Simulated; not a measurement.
**Ge$_{2}$Sb$_{2}$Te$_{5}$: band-structure calculation (part 2 of 2)**

The same run, continued: Ge$_{2}$Sb$_{2}$Te$_{5}$ (P-3m1, 9 atoms in the cell); DFT r2SCAN, scalar-relativistic, plane waves, PAW, no spin polarisation; cutoff 500 eV, 12×12×2 k-mesh, Gaussian smearing of 0.1 eV. The structure derives from a Materials Project entry.

Geometry of the input (Å; fractional positions):
```
4.2638  0.0000  0.0000
-2.1319  3.6926  0.0000
0.0000  0.0000  18.0657
Ge 0.0000  0.0000  0.3321
Ge 0.0000  0.0000  0.6679
Sb 0.3333  0.6667  0.1123
Sb 0.6667  0.3333  0.8877
Te 0.0000  0.0000  0.0000
Te 0.3333  0.6667  0.7911
Te 0.6667  0.3333  0.2089
Te 0.3333  0.6667  0.4104
Te 0.6667  0.3333  0.5896
```

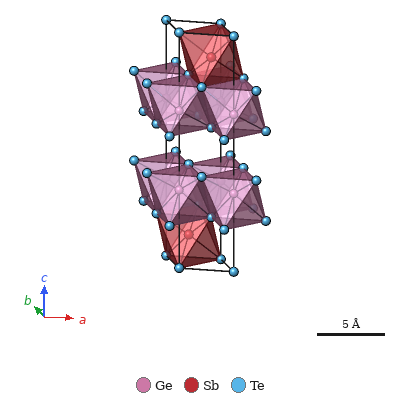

**Figure 1.** The structure (polyhedral view of the cell of the calculation, seen slightly off an axis; polyhedra are completed across the faces of the cell). An atom can appear more than once, as a periodic image.

## Output, continued
```
  k-point 1: bands = ["-29.6799", "-29.6799", "-29.6799", "-29.6799", "-29.6757", "-29.6757", "-29.6757", "-29.6757", "-29.6757", "-29.6757", "-29.4178", "-29.4069", "-29.4069", "-29.3675", "-29.3675", "-29.1363", "-29.1363", "-29.1362", "-29.1362", "-29.0971", "-29.0971", "-29.0959", "-29.0959", "-29.0824", "-29.0821", "-22.1477", "-22.1473", "-22.1468", "-22.1468", "-22.1460", "-22.1460", "-22.1438", "-22.1438", "-22.1436", "-22.1436", "-16.8983", "-16.8983", "-16.8983", "-16.8983", "-16.8834", "-16.8834", "-16.8834", "-16.8834", "-16.8777", "-16.8777", "-5.3510", "-4.9626", "-4.1230", "-4.1075", "-3.5189", "-0.9663", "0.4791", "1.5649", "2.4010", "5.4815", "6.1769", "6.1769", "6.3372", "6.3372", "6.8645", "6.8847", "6.8847", "7.0309", "7.0333", "7.0333", "7.0589", "7.0589", "7.7782", "8.7163", "8.8017", "8.8017", "8.8989", "9.6975", "9.6975", "9.9563", "10.6055", "10.8577", "10.8577", "10.8819", "10.8819", "10.9305", "13.0622", "14.1082", "14.1344", "14.1344", "15.0019", "15.0194", "15.0194", "15.6742", "15.6948", "15.6948"]
  k-point 2: bands = ["-29.6799", "-29.6799", "-29.6798", "-29.6798", "-29.6757", "-29.6757", "-29.6757", "-29.6756", "-29.6756", "-29.6756", "-29.4178", "-29.4070", "-29.4069", "-29.3675", "-29.3674", "-29.1363", "-29.1361", "-29.1361", "-29.1360", "-29.0971", "-29.0971", "-29.0959", "-29.0959", "-29.0823", "-29.0820", "-22.1475", "-22.1472", "-22.1469", "-22.1465", "-22.1462", "-22.1457", "-22.1440", "-22.1438", "-22.1437", "-22.1435", "-16.8985", "-16.8985", "-16.8982", "-16.8982", "-16.8835", "-16.8835", "-16.8834", "-16.8834", "-16.8776", "-16.8776", "-5.2875", "-4.8859", "-4.2311", "-3.8073", "-3.5736", "-0.9037", "0.3225", "1.8732", "1.9589", "5.3328", "5.6962", "5.8670", "5.9490", "6.2058", "6.2536", "6.3975", "6.7432", "6.8010", "6.9240", "7.0822", "7.1145", "7.7317", "8.0536", "8.5410", "8.9139", "8.9900", "9.1695", "9.6379", "9.8204", "10.3416", "10.6379", "10.8193", "10.9156", "11.0936", "11.1140", "11.2847", "13.1031", "13.6635", "14.2676", "14.3684", "14.4203", "15.0277", "15.0429", "15.2780", "15.9452", "16.0352"]
  k-point 37: bands = ["-29.6796", "-29.6796", "-29.6795", "-29.6795", "-29.6752", "-29.6752", "-29.6752", "-29.6752", "-29.6746", "-29.6746", "-29.4167", "-29.4074", "-29.4074", "-29.3663", "-29.3663", "-29.1354", "-29.1350", "-29.1348", "-29.1348", "-29.0979", "-29.0969", "-29.0969", "-29.0960", "-29.0810", "-29.0810", "-22.1484", "-22.1484", "-22.1477", "-22.1465", "-22.1445", "-22.1445", "-22.1424", "-22.1424", "-22.1423", "-22.1422", "-16.8998", "-16.8998", "-16.8967", "-16.8967", "-16.8843", "-16.8843", "-16.8841", "-16.8841", "-16.8758", "-16.8758", "-3.2261", "-3.2261", "-3.0345", "-2.5997", "-2.5997", "-1.6264", "-1.6264", "-0.1516", "-0.1140", "2.9995", "3.3204", "3.3204", "3.8848", "4.0455", "4.0455", "4.8729", "4.8729", "5.2201", "6.0672", "6.0672", "6.7333", "6.9987", "6.9987", "7.1345", "9.7997", "9.7997", "9.8654", "10.9438", "10.9438", "10.9477", "12.7363", "12.7363", "12.8629", "13.0624", "13.0922", "13.0922", "14.5067", "14.5067", "14.5955", "14.5975", "14.9793", "14.9793", "15.3834", "15.8660", "15.8660", "16.8542"]
--- Löwdin populations: 9 sites ---
  site symbol       q [e]
     0     Ge     14.1169
     1     Ge     14.1169
     2     Sb     14.7155
     3     Sb     14.7155
     4     Te     16.2046
     5     Te     15.9819
     6     Te     15.9819
     7     Te     15.9175
     8     Te     15.9175
  spilling = 0.002405 (of n_electrons = 138.000000)
--- Bader charges: 9 sites ---
  site symbol  charge [e]  shift [e]
     0     Ge      0.3629     0.0000
     1     Ge      0.3629     0.0000
     2     Sb      0.5572     0.0000
     3     Sb      0.5572     0.0000
     4     Te     -0.4855     0.0000
     5     Te     -0.3387     0.0000
     6     Te     -0.3387     0.0000
     7     Te     -0.3387     0.0000
     8     Te     -0.3387     0.0000
  estimated error of the sums over rays = 3.3e-4 e
```

## File bader_charges.tsv
```
# site	symbol	x_ang	y_ang	z_ang	partial_charge_e	electrons	volume_ang3	relative_density_drop	shared_charge_e	partial_wave_shift_e
# quadrature_error_electrons = 3.3e-4
0	Ge	0.0000	0.0000	5.9993	0.36294	31.63706	22.57	-	0.36294	0.00002
1	Ge	0.0000	0.0000	12.0664	0.36292	31.63708	22.57	-	0.36292	0.00002
2	Sb	0.0000	2.4617	2.0281	0.55717	50.44283	26.34	-	0.55717	0.00000
3	Sb	2.1319	1.2309	16.0377	0.55719	50.44281	26.34	-	0.55719	0.00000
4	Te	0.0000	0.0000	0.0000	-0.48553	52.48553	34.94	-	-0.48553	0.00000
5	Te	0.0000	2.4617	14.2913	-0.33866	52.33866	34.87	-	-0.33866	0.00000
6	Te	2.1319	1.2309	3.7745	-0.33865	52.33865	34.87	-	-0.33865	0.00000
7	Te	0.0000	2.4617	7.4143	-0.33869	52.33869	40.97	-	-0.33869	0.00002
8	Te	2.1319	1.2309	10.6515	-0.33868	52.33868	40.97	-	-0.33868	0.00002
```

## File populations.tsv
```
# site	symbol	l	j	q
# orbitals = lowdin
# n_electrons = 138.000000
# spilling = 0.002405
0	Ge	0_4S	-	1.842481
0	Ge	1_4P	-	2.275035
0	Ge	2_3D	-	9.999374
1	Ge	0_4S	-	1.842481
1	Ge	1_4P	-	2.275035
1	Ge	2_3D	-	9.999374
2	Sb	0_5S	-	1.924904
2	Sb	1_5P	-	2.791459
2	Sb	2_4D	-	9.999117
3	Sb	0_5S	-	1.924904
3	Sb	1_5P	-	2.791459
3	Sb	2_4D	-	9.999117
4	Te	0_5S	-	1.862878
4	Te	1_5P	-	4.342894
4	Te	2_4D	-	9.998814
5	Te	0_5S	-	1.850993
5	Te	1_5P	-	4.132324
5	Te	2_4D	-	9.998610
6	Te	0_5S	-	1.850993
6	Te	1_5P	-	4.132324
6	Te	2_4D	-	9.998610
7	Te	0_5S	-	1.823802
7	Te	1_5P	-	4.095549
7	Te	2_4D	-	9.998118
8	Te	0_5S	-	1.823802
8	Te	1_5P	-	4.095549
8	Te	2_4D	-	9.998118
```

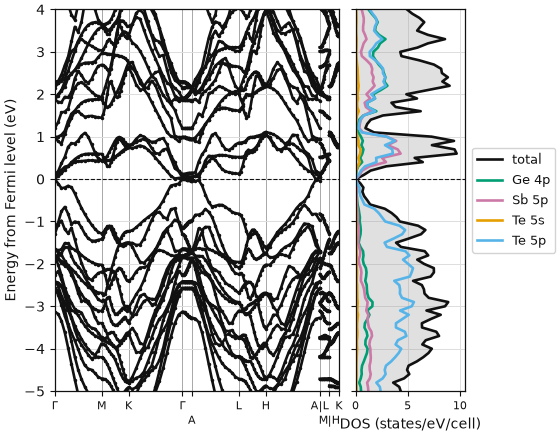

**Figure 2.** Band structure along Γ–M–K–Γ–A–L–H–A|L–M|H–K and density of states (projected on Löwdin-orthogonalised atomic shells), with energies from the Fermi level.

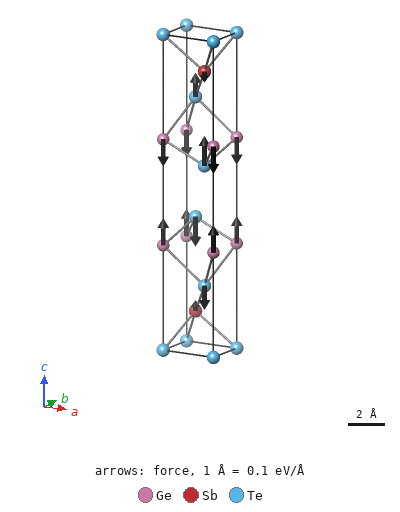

**Figure 3.** Forces on the atoms as black arrows (ball-and-stick view of the cell of the calculation, seen slightly off an axis). The largest act on Te8, Te9 (0.17 eV/Å); Ge1, Ge2 (0.16 eV/Å); Te6, Te7 (0.14 eV/Å); Sb3, Sb4 (0.06 eV/Å). Atoms are counted from 1 in the order of the input and aren't labelled in the picture. The geometry is not a stationary point of this energy.

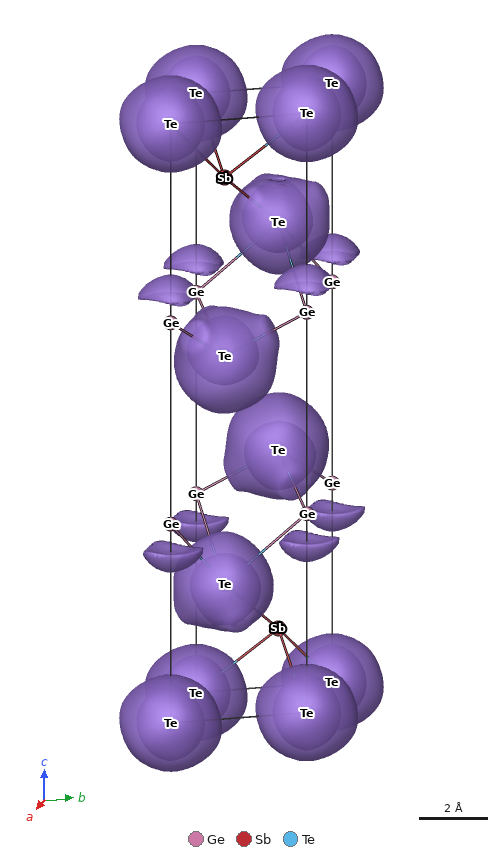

**Figure 4.** Isosurface of the electron localisation function at 0.55 (purple), seen slightly off an axis. Only the valence region is drawn (cores and ρ < 0.01 e/Å³ removed). Sticks mark near contacts. The outline is the cell set on symmetry axes. Along the contacts the grid gives the following. Ge–Te (2.84 Å): the ELF is about 0.70 at the midpoint. Sb–Te (3.02 Å): the ELF is about 0.60 at the midpoint. The plotted fields are those of the smooth pseudo-waves, so they aren't physical inside the PAW spheres.

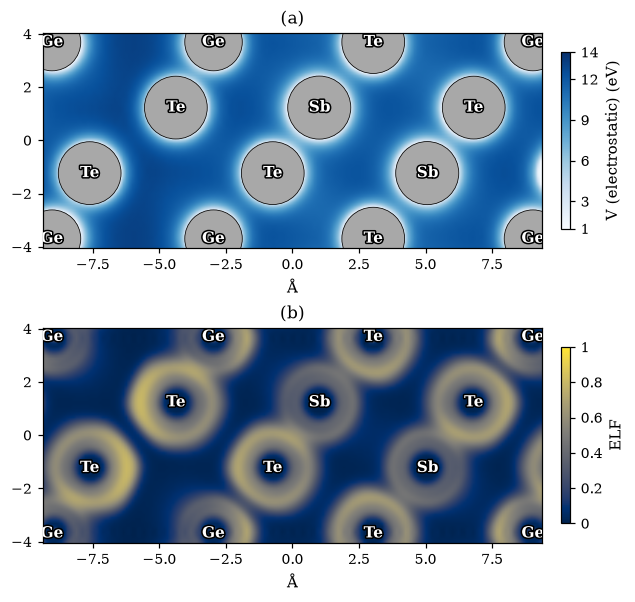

**Figure 5.** (a) electrostatic potential (local pseudopotential plus Hartree) felt by an electron; (b) ELF on the (110) plane of the conventional cell. Grey discs, where drawn, cover atomic cores. Atoms in the plane: Ge, Sb and Te. Ge–Te (2.84 Å): the ELF is about 0.70 at the midpoint. Sb–Te (3.02 Å): the ELF is about 0.60 at the midpoint. Sb–Te (3.19 Å): the ELF is about 0.50 at the midpoint. Outside the cores the potential energy rises away from the atoms and is highest about 2.9 Å from the nearest atoms; outside the discs it spans about 12 eV, and its zero is arbitrary.

The r2SCAN single point behind this (9 atoms in its input) took 6.2 min of wall time on 2 threads of Arm Neoverse V1, with a peak memory of 2.8 GiB. The command was `dft run input.yaml --threads 2 --pin off --max-ram 5120MiB --backend cpu --events-out ev --progress --plain --runs-dir out`. The host was shared with other jobs. The program was a development build.
